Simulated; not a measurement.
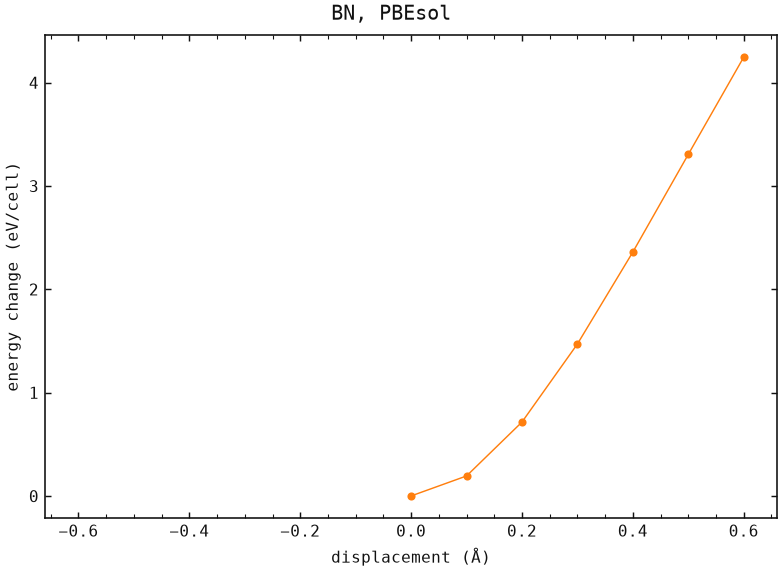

Plotted: energy change against displacement for BN, space group P6_3/mmc (No. 194).

Starting cell:
```
CELL_PARAMETERS angstrom
2.50435 0.00000 0.00000
-1.25217 2.16883 0.00000
0.00000 0.00000 7.01910
ATOMIC_POSITIONS crystal
B 0.33333 0.66667 0.25000
B 0.66667 0.33333 0.75000
N 0.33333 0.66667 0.75000
N 0.66667 0.33333 0.25000
```

Method: one atom of a crystal moved along a line, all else fixed, by plane-wave density functional theory with PAW datasets, free energies less that of the undisturbed cell; scalar-relativistic. Level: PBEsol, no spin polarisation.

| setting | value |
| --- | --- |
| wave cutoff | 420 eV |
| k mesh | 12×12×4 |
| occupations | Gaussian |
| smearing width | 0.05 eV |
| k shift | (0, 0, 0) (mesh steps) |
| start | relaxed |
| moved atom | 1 |
| direction | (0.7071, 0.7071, 0) (Cartesian unit vector) |

The points at displacement −0.6 Å, −0.4 Å and −0.2 Å are left out of the plot. What values does the calculation give there?

```tsv
displacement (Å)	energy change (eV/cell)
-0.6	16.2
-0.4	5.0
-0.2	1.0
```

Limits of the calculation: atoms far too close at some points of the scan.

Cost: 10 of the runs behind this (PBEsol single point; inputs of 4 atoms) took 1.6 to 12 s of wall time each (median 9 s), on one thread of AMD EPYC 7R43 (Zen 3). Launch command: `dft run input.yaml --threads 1 --pin off --max-ram 2560MiB --backend cpu --events-out ev --progress --plain --runs-dir out`. The hosts were shared, so the times are rough. The program was a development build.
